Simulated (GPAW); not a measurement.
# TaN (Fm-3m) in GPAW: settings compared

Aim: see how the results for TaN move with the level of theory and the settings. Levels: PBEsol+D3(BJ), PBEsol+D3(BJ)+ATM, PBEsol+D4. Tasks: relaxation of cell and atoms.

Everything below comes from runs of GPAW 26.7.0. Logs are shortened: lines on timing, memory, paths and dates and some standing lists are left out, and cuts for length are marked. The log counts tension as positive stress, the text compression.

## 1. Starting point

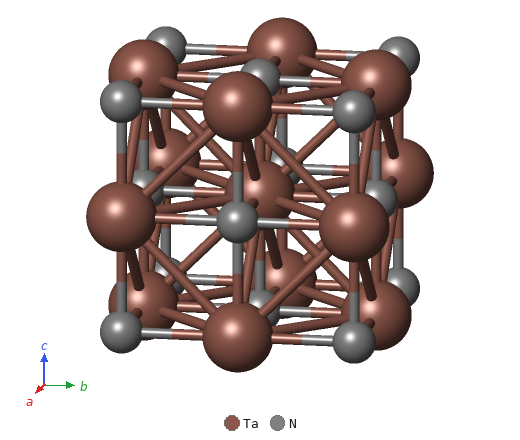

The structure, seen slightly off an axis (tantalum brown, nitrogen grey).

The cell comes from a database or a generator and needn't be the stable form of this composition.

## 2. Relaxation of cell and atoms, PBEsol+D3(BJ)

run.py reads:

```python
from ase import Atoms
from ase.calculators.mixing import SumCalculator
from ase.filters import FrechetCellFilter
from ase.io import write
from ase.optimize import BFGS
from dftd3.ase import DFTD3
from gpaw import GPAW, PW, setup_paths

setup_paths.insert(0, '.')

atoms = Atoms(['Ta', 'N'],
              cell=[[0.0, 2.211323, 2.211323],
                    [2.211323, 0.0, 2.211323],
                    [2.211323, 2.211323, 0.0]],
              scaled_positions=[[0.5, 0.5, 0.5],
                                [0.0, 0.0, 0.0]],
              pbc=True)

calc = GPAW(mode=PW(800),
            xc='PBEsol',
            kpts={'size': (10, 10, 10), 'gamma': True},
            occupations={'name': 'fermi-dirac', 'width': 0.05},
            nbands=19,
            convergence={'density': 1e-05, 'forces': 0.0001},
            maxiter=150,
            txt='gpaw.txt')
atoms.calc = SumCalculator([calc, DFTD3(method='pbesol', damping='d3bj')])
opt = BFGS(FrechetCellFilter(atoms), trajectory='relax.traj', logfile='-')
done = opt.run(fmax=0.02, steps=60)
calc.write('gs.gpw')
write('result.traj', atoms)
print('Converged:', done)
print('Cell:', atoms.cell.cellpar().round(4))
print('Volume:', round(atoms.get_volume(), 4))
print(atoms.get_scaled_positions().round(5))
```

Potentials or basis: PAW data sets generated in the run's folder for this functional, pw.

On the command line:

```bash
$ gpaw-setup -f PBEsol N Ta
$ OMP_NUM_THREADS=1 python run.py
```

gpaw.txt:

```text
__  _  _
 | _ |_)|_||  |
 |__||  | ||/\| - 26.7.0

Input parameters:
  mode=PW(ecut=800.0),
  convergence={'density': 1e-05, 'forces': 0.0001},
  kpts=MonkhorstPack(size=(10, 10, 10), gamma=True),
  maxiter=150,
  nbands=19,
  occupations=Occupations(name='fermi-dirac', width=0.05),
  xc=XC(name='PBEsol')

Diagonalizing LCAO Hamiltonian
Converting LCAO to pw mode

              Ta

       N

Atoms  # Å, Bohr magnetons
|   | symbol |        x |        y |        z |    initial magnetic moments |
|---|--------|----------|----------|----------|-----------------------------|
| 0 |     Ta | 2.211323 | 2.211323 | 2.211323 | ( 0.0000,  0.0000,  0.0000) |
| 1 |      N | 0.000000 | 0.000000 | 0.000000 | ( 0.0000,  0.0000,  0.0000) |

Unit cell  # Å
| periodic |        x |        y |        z |  lengths |    angles |
|----------|----------|----------|----------|----------|-----------|
|      yes | 0.000000 | 2.211323 | 2.211323 | 3.127283 | 60.000000 |
|      yes | 2.211323 | 0.000000 | 2.211323 | 3.127283 | 60.000000 |
|      yes | 2.211323 | 2.211323 | 0.000000 | 3.127283 | 60.000000 |

Number of symmetries: 48
Symmetry operations  # r_c * U_cc + t_c -> r_c
|    | kind |            matrix            |
|----|------|------------------------------|
|  0 |  σ   |  1, 0, 0,  1, 0,-1,  1,-1, 0 |
|  1 |  C2  |  1, 0, 0,  1,-1, 0,  1, 0,-1 |
|  2 |  E   |  1, 0, 0,  0, 1, 0,  0, 0, 1 |
|  3 |  σ   |  1, 0, 0,  0, 0, 1,  0, 1, 0 |
|  4 |  C4  |  1, 0,-1,  1, 0, 0,  1,-1, 0 |
|  5 |  S6  |  1, 0,-1,  1,-1, 0,  1, 0, 0 |
|  6 |  σ   |  1, 0,-1,  0, 1,-1,  0, 0,-1 |
|  7 |  C3  |  1, 0,-1,  0, 0,-1,  0, 1,-1 |
|  8 |  S6  |  1,-1, 0,  1, 0, 0,  1, 0,-1 |
|  9 |  C4  |  1,-1, 0,  1, 0,-1,  1, 0, 0 |
| 10 |  C3  |  1,-1, 0,  0,-1, 1,  0,-1, 0 |
| 11 |  σ   |  1,-1, 0,  0,-1, 0,  0,-1, 1 |
| 12 |  σ   |  0, 1, 0,  1, 0, 0,  0, 0, 1 |
| 13 |  C4  |  0, 1, 0,  0, 1,-1, -1, 1, 0 |
| 14 |  C3  |  0, 1, 0,  0, 0, 1,  1, 0, 0 |
| 15 |  S6  |  0, 1, 0, -1, 1, 0,  0, 1,-1 |
| 16 |  C2  |  0, 1,-1,  1, 0,-1,  0, 0,-1 |
| 17 |  σ   |  0, 1,-1,  0, 1, 0, -1, 1, 0 |
| 18 |  S4  |  0, 1,-1,  0, 0,-1,  1, 0,-1 |
| 19 |  C4  |  0, 1,-1, -1, 1, 0,  0, 1, 0 |
| 20 |  C3  |  0, 0, 1,  1, 0, 0,  0, 1, 0 |
| 21 |  σ   |  0, 0, 1,  0, 1, 0,  1, 0, 0 |
[... 195 lines left out ...]
|          0 |       -54.240 |     2.000 |
|        ... |               |           |
|          3 |       -20.687 |     2.000 |
|          4 |        -3.512 |     2.000 |
|          5 |        11.348 |     2.000 |
|          6 |        11.348 |     2.000 |
|          7 |        11.348 |     2.000 |
|          8 |        13.018 |     2.000 |
[... 8 lines left out ...]
|         17 |        38.829 |     0.000 |
|         18 |        41.145 |     0.000 |

No gap
No difference between direct/indirect transitions

Stress tensor  # eV/Ang^3
|        x |         y |         z |
|----------|-----------|-----------|
| 0.069209 |  0.000000 |  0.000000 |
| 0.000000 |  0.069209 | -0.000000 |
| 0.000000 | -0.000000 |  0.069209 |

Forces  # eV/Ang
|        x |       y |       z |
|----------|---------|---------|
| -0.00000 | 0.00000 | 0.00000 |  # Ta   0
|  0.00000 | 0.00000 | 0.00000 |  # N    1

Interpolating wave functions to new cell

              Ta

       N

Atoms  # Å, Bohr magnetons
|   | symbol |        x |        y |        z |    initial magnetic moments |
|---|--------|----------|----------|----------|-----------------------------|
| 0 |     Ta | 2.192306 | 2.192306 | 2.192306 | ( 0.0000,  0.0000,  0.0000) |
| 1 |      N | 0.000000 | 0.000000 | 0.000000 | ( 0.0000,  0.0000,  0.0000) |

Unit cell  # Å
| periodic |        x |        y |        z |  lengths |    angles |
|----------|----------|----------|----------|----------|-----------|
|      yes | 0.000000 | 2.192306 | 2.192306 | 3.100389 | 60.000000 |
|      yes | 2.192306 | 0.000000 | 2.192306 | 3.100389 | 60.000000 |
|      yes | 2.192306 | 2.192306 | 0.000000 | 3.100389 | 60.000000 |

Number of symmetries: 48
Symmetry operations  # r_c * U_cc + t_c -> r_c
[... 47 lines left out ...]
| 21 |  σ   |  0, 0, 1,  0, 1, 0,  1, 0, 0 |
[... 213 lines left out ...]
No gap
No difference between direct/indirect transitions

Stress tensor  # eV/Ang^3
|         x |         y |         z |
|-----------|-----------|-----------|
| -0.051908 | -0.000000 | -0.000000 |
| -0.000000 | -0.051908 |  0.000000 |
| -0.000000 |  0.000000 | -0.051908 |

Forces  # eV/Ang
|        x |       y |        z |
|----------|---------|----------|
|  0.00000 | 0.00000 | -0.00000 |  # Ta   0
| -0.00000 | 0.00000 | -0.00000 |  # N    1

Interpolating wave functions to new cell

              Ta

       N

Atoms  # Å, Bohr magnetons
|   | symbol |        x |        y |         z |    initial magnetic moments |
|---|--------|----------|----------|-----------|-----------------------------|
| 0 |     Ta | 2.172341 | 2.172341 |  2.172341 | ( 0.0000,  0.0000,  0.0000) |
| 1 |      N | 0.000000 | 0.000000 | -0.000000 | ( 0.0000,  0.0000,  0.0000) |

Unit cell  # Å
| periodic |        x |        y |         z |  lengths |    angles |
|----------|----------|----------|-----------|----------|-----------|
|      yes | 0.000000 | 2.172341 |  2.172341 | 3.072154 | 60.000000 |
|      yes | 2.172341 | 0.000000 |  2.172341 | 3.072154 | 60.000000 |
|      yes | 2.172341 | 2.172341 | -0.000000 | 3.072154 | 60.000000 |

Number of symmetries: 48
Symmetry operations  # r_c * U_cc + t_c -> r_c
|    | kind |            matrix            |
|----|------|------------------------------|
|  0 |  σ   |  1, 0, 0,  1, 0,-1,  1,-1, 0 |
|  1 |  C2  |  1, 0, 0,  1,-1, 0,  1, 0,-1 |
|  2 |  E   |  1, 0, 0,  0, 1, 0,  0, 0, 1 |
|  3 |  σ   |  1, 0, 0,  0, 0, 1,  0, 1, 0 |
|  4 |  C4  |  1, 0,-1,  1, 0, 0,  1,-1, 0 |
|  5 |  S6  |  1, 0,-1,  1,-1, 0,  1, 0, 0 |
|  6 |  σ   |  1, 0,-1,  0, 1,-1,  0, 0,-1 |
|  7 |  C3  |  1, 0,-1,  0, 0,-1,  0, 1,-1 |
|  8 |  S6  |  1,-1, 0,  1, 0, 0,  1, 0,-1 |
|  9 |  C4  |  1,-1, 0,  1, 0,-1,  1, 0, 0 |
| 10 |  C3  |  1,-1, 0,  0,-1, 1,  0,-1, 0 |
| 11 |  σ   |  1,-1, 0,  0,-1, 0,  0,-1, 1 |
| 12 |  σ   |  0, 1, 0,  1, 0, 0,  0, 0, 1 |
| 13 |  C4  |  0, 1, 0,  0, 1,-1, -1, 1, 0 |
| 14 |  C3  |  0, 1, 0,  0, 0, 1,  1, 0, 0 |
| 15 |  S6  |  0, 1, 0, -1, 1, 0,  0, 1,-1 |
| 16 |  C2  |  0, 1,-1,  1, 0,-1,  0, 0,-1 |
| 17 |  σ   |  0, 1,-1,  0, 1, 0, -1, 1, 0 |
| 18 |  S4  |  0, 1,-1,  0, 0,-1,  1, 0,-1 |
| 19 |  C4  |  0, 1,-1, -1, 1, 0,  0, 1, 0 |
| 20 |  C3  |  0, 0, 1,  1, 0, 0,  0, 1, 0 |
| 21 |  σ   |  0, 0, 1,  0, 1, 0,  1, 0, 0 |
[... 152 lines left out ...]
convergence criteria:
- Maximum integral of absolute [dens]ity change: 1e-05 electrons / valence electron
- Maximum change in the atomic [forces] across last 2 cycles: 0.0001 eV/Ang OR
Maximum error relative to the maximum force is below inf
- Maximum [total energy] change in last 3 cyles: 0.0005 eV / valence electron
- Maximum integral of absolute [eigenst]ate change: 4e-08 eV^2 / valence electron
maximum number of iterations: 150

SCF iterations
|iter     | |      energy | eigst |  dens |force |
|---------|-|-------------|-------|-------|------|
|iter:   1| |  -21.362092 | -3.47 |       |      |
|iter:   2| |  -21.362074 | -6.51 | -3.03 |      |
|iter:   3| |  -21.362008c| -5.59 | -3.06 |      |
|iter:   4| |  -21.362009c| -7.02 | -3.78 |      |
|iter:   5| |  -21.362012c| -8.25c| -4.22 |      |
|iter:   6| |  -21.362011c| -8.73c| -4.52 |      |
|iter:   7| |  -21.362011c| -9.82c| -5.88c|      |
|iter:   8| |  -21.362011c|-10.41c| -6.24c|-25.72c|

Converged in 8 steps
Energy contributions relative to reference atoms: (reference = -425522.110399)

Energy contributions:
  Kinetic:          22.033147
  Coulomb:         -21.414125
  Zero:             -0.089183
  External:          0.000000
  Xc:              -21.888997
  Entropy:          -0.005704
  Spinorbit:         0.000000
  ----------------------------
  Free energy:     -21.364863
  Extrapolated:    -21.362011

dipole moment: (-10.773890, -10.773890, -10.773890)  # |e|*Ang

Fermi level: 16.038
Eigenvalues  # (at kpt = [0.000, 0.000, 0.000])
| band index |      eig [eV] | occ [0-2] |
|------------|---------------|-----------|
|          0 |       -53.228 |     2.000 |
|        ... |               |           |
|          3 |       -19.660 |     2.000 |
|          4 |        -3.018 |     2.000 |
|          5 |        12.124 |     2.000 |
|          6 |        12.124 |     2.000 |
|          7 |        12.124 |     2.000 |
|          8 |        13.794 |     2.000 |
[... 11 lines left out ...]
No gap
No difference between direct/indirect transitions

Stress tensor  # eV/Ang^3
|         x |         y |         z |
|-----------|-----------|-----------|
| -0.047133 | -0.000000 |  0.000000 |
| -0.000000 | -0.047133 |  0.000000 |
|  0.000000 |  0.000000 | -0.047133 |

Forces  # eV/Ang
|       x |        y |        z |
|---------|----------|----------|
| 0.00000 |  0.00000 |  0.00000 |  # Ta   0
| 0.00000 | -0.00000 | -0.00000 |  # N    1

# Writing to gs.gpw (mode='')
```

Wall time 87 s (1 thread of Arm Neoverse V1, shared host); peak memory 0.24 GiB.

Results:

| Item | Value |
| --- | --- |
| Free energy | -22.3307 eV |
| Relaxed volume | 10.25 Å³/atom |
| Relaxed cell | a = 3.072 Å, b = 3.072 Å, c = 3.072 Å, α = 60.00°, β = 60.00°, γ = 60.00° |
| Space group after relaxing (to 0.05 Å) | Fm-3m (No. 225) |
| Energy gained by relaxing | 30.8 meV/atom |
| Ionic steps | 4 |
| Pressure after relaxing | 0.0 GPa |
| Band gap on the k mesh | none (metal or under the smearing width) |
| Dispersion energy per atom | -0.483 eV |

The path:
```csv
step,energy change (eV),largest force (eV/Å),pressure (GPa),volume (Å³)
1,0.0000,0.0000,-17.92,21.63
2,-0.0459,0.0000,-9.77,21.07
3,-0.0614,0.0000,0.71,20.46
4,-0.0616,0.0000,-0.02,20.50
```

Final structure:
```
Ta N
1.0
     0.00000    2.17234    2.17234
     2.17234    0.00000    2.17234
     2.17234    2.17234    0.00000
Ta N
1 1
Direct
  0.50000 0.50000 0.50000
  0.00000 0.00000 0.00000
```

Levels at points of the mesh, in eV from the Fermi level:
| k point | band 7 | band 8 | band 9 | band 10 | band 11 | band 12 |
| --- | --- | --- | --- | --- | --- | --- |
| (0.00, 0.00, 0.00) | -3.91 | -3.91 | -2.24 | -2.24 | -2.24 | 0.02 |
| (0.50, 0.50, 0.00) | -5.75 | -4.71 | -4.71 | 2.18 | 3.73 | 3.73 |
| (0.50, 0.50, 0.50) | -7.83 | -7.83 | 1.99 | 1.99 | 2.11 | 3.87 |

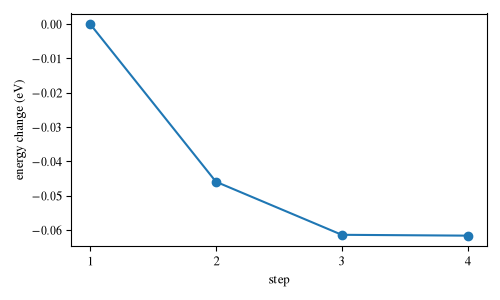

Energy along the run.

Caveat: the grids may change between steps; pairwise dispersion overbinds metals, which lowers pressure and volume.

## 3. Relaxation of cell and atoms, PBEsol+D3(BJ)+ATM

run.py: that of step 2 with these lines changed.

```diff
@@ -26,3 +26,3 @@
             txt='gpaw.txt')
-atoms.calc = SumCalculator([calc, DFTD3(method='pbesol', damping='d3bj')])
+atoms.calc = SumCalculator([calc, DFTD3(damping='d3bj', params_tweaks=dict(method='pbesol', atm=True))])
 opt = BFGS(FrechetCellFilter(atoms), trajectory='relax.traj', logfile='-')
```

Potentials or basis: PAW data sets generated in the run's folder for this functional, pw.

On the command line:

```bash
$ gpaw-setup -f PBEsol N Ta
$ OMP_NUM_THREADS=1 python run.py
```

It took 92 s on 1 thread of Arm Neoverse V1, shared host; peak memory 0.24 GiB.

Results (log left out):

```
Free energy                            : -22.2228 eV
Relaxed volume                         : 10.30 Å³/atom
Relaxed cell                           : a = 3.077 Å, b = 3.077 Å, c = 3.077 Å, α = 60.00°, β = 60.00°, γ = 60.00°
Space group after relaxing (to 0.05 Å) : Fm-3m (No. 225)
Energy gained by relaxing              : 25.7 meV/atom
Ionic steps                            : 4
Pressure after relaxing                : 0.0 GPa
Band gap on the k mesh                 : none (metal or under the smearing width)
Dispersion energy per atom             : -0.427 eV
```

The path:
```
step  energy change (eV)  largest force (eV/Å)  pressure (GPa)  volume (Å³)
   1              0.0000                0.0000          -16.48        21.63
   2             -0.0386                0.0000           -8.92        21.12
   3             -0.0513                0.0000            0.59        20.56
   4             -0.0515                0.0000           -0.02        20.59
```

Final structure:
```xyz
2
Lattice="0.0000 2.1756 2.1756 2.1756 0.0000 2.1756 2.1756 2.1756 0.0000" Properties=species:S:1:pos:R:3 pbc="T T T"
Ta    2.1756    2.1756    2.1756
N     0.0000    0.0000    0.0000
```

Levels at points of the mesh, in eV from the Fermi level:
```csv
k point,band 5,band 6,band 7,band 8,band 9,band 10,band 11,band 12,band 13,band 14
"(0.00, 0.00, 0.00)",-19.02,-3.90,-3.90,-3.90,-2.23,-2.23,-2.23,0.02,0.02,1.84
"(0.50, 0.50, 0.00)",-17.75,-6.70,-5.72,-4.70,-4.70,2.17,3.70,3.70,4.88,7.14
"(0.50, 0.50, 0.50)",-15.80,-10.64,-7.80,-7.80,1.97,1.97,2.09,3.86,7.85,7.85
```

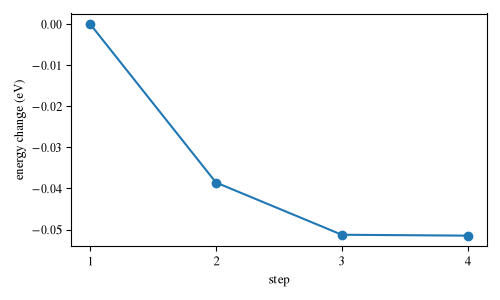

Energy along the run.

Caveat: the grids may change between steps; pairwise dispersion overbinds metals, which lowers pressure and volume. The run has no spin-orbit coupling, so splittings on Ta are missing.

## 4. Relaxation of cell and atoms, PBEsol+D4

run.py: that of step 3 with these lines changed.

```diff
@@ -5,3 +5,3 @@
 from ase.optimize import BFGS
-from dftd3.ase import DFTD3
+from dftd4.ase import DFTD4
 from gpaw import GPAW, PW, setup_paths
@@ -26,3 +26,3 @@
             txt='gpaw.txt')
-atoms.calc = SumCalculator([calc, DFTD3(damping='d3bj', params_tweaks=dict(method='pbesol', atm=True))])
+atoms.calc = SumCalculator([calc, DFTD4(method='pbesol')])
 opt = BFGS(FrechetCellFilter(atoms), trajectory='relax.traj', logfile='-')
```

On the command line:

```bash
$ gpaw-setup -f PBEsol N Ta
$ OMP_NUM_THREADS=1 python run.py
```

Run time: 3 min. Hardware: 1 thread of Arm Neoverse V1, shared host; peak memory 0.33 GiB.

It converged, with:

```
Free energy                            : -21.7497 eV
Relaxed volume                         : 10.37 Å³/atom
Relaxed cell                           : a = 3.084 Å, b = 3.084 Å, c = 3.084 Å, α = 60.00°, β = 60.00°, γ = 60.00°
Space group after relaxing (to 0.05 Å) : Fm-3m (No. 225)
Energy gained by relaxing              : 18.1 meV/atom
Ionic steps                            : 4
Pressure after relaxing                : 0.0 GPa
Band gap on the k mesh                 : none (metal or under the smearing width)
Dispersion energy per atom             : -0.188 eV
```

Step by step:
```csv
step,energy change (eV),largest force (eV/Å),pressure (GPa),volume (Å³)
1,0.0000,0.0000,-13.87,21.63
2,-0.0272,0.0000,-7.50,21.20
3,-0.0361,0.0000,0.41,20.72
4,-0.0362,0.0000,-0.01,20.75
```

Final structure:
```
CELL_PARAMETERS angstrom
0.00000 2.18090 2.18090
2.18090 0.00000 2.18090
2.18090 2.18090 0.00000
ATOMIC_POSITIONS crystal
Ta 0.50000 0.50000 0.50000
N 0.00000 0.00000 0.00000
```

Levels at points of the mesh, in eV from the Fermi level:
```csv
k point,band 5,band 6,band 7,band 8,band 9,band 10,band 11,band 12,band 13,band 14
"(0.00, 0.00, 0.00)",-18.96,-3.88,-3.88,-3.88,-2.21,-2.21,-2.21,0.01,0.01,1.77
"(0.50, 0.00, 0.00)",-15.78,-10.57,-7.75,-7.75,1.95,1.95,2.07,3.83,7.77,7.77
"(0.50, 0.50, 0.00)",-17.69,-6.69,-5.67,-4.68,-4.68,2.14,3.66,3.66,4.80,7.05
"(0.50, 0.50, 0.50)",-15.78,-10.57,-7.75,-7.75,1.95,1.95,2.07,3.83,7.77,7.77
```

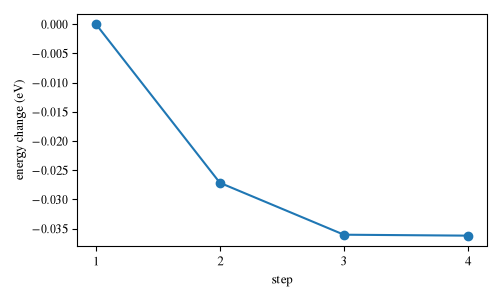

Energy along the run.

Caveat: the grids may change between steps; pairwise dispersion overbinds metals, which lowers pressure and volume.

## 5. The runs side by side

```csv
level,gap on the mesh (eV),pressure (GPa),relaxed volume (Å³/atom)
PBEsol+D3(BJ),none,0.0,10.25
PBEsol+D3(BJ)+ATM,none,0.0,10.30
PBEsol+D4,none,0.0,10.37
```

Alike in all rows: task relaxation of cell and atoms; potentials or basis PAW data sets generated in the run's folder for this functional, pw; no spin polarisation; cell relaxed; k mesh 10 × 10 × 10; cutoff (eV) 800; smearing fermi-dirac 0.05 eV.

Caveats: the grids may change between steps; pairwise dispersion overbinds metals, which lowers pressure and volume.

Absolute energies hang on the potentials; compare differences alone.
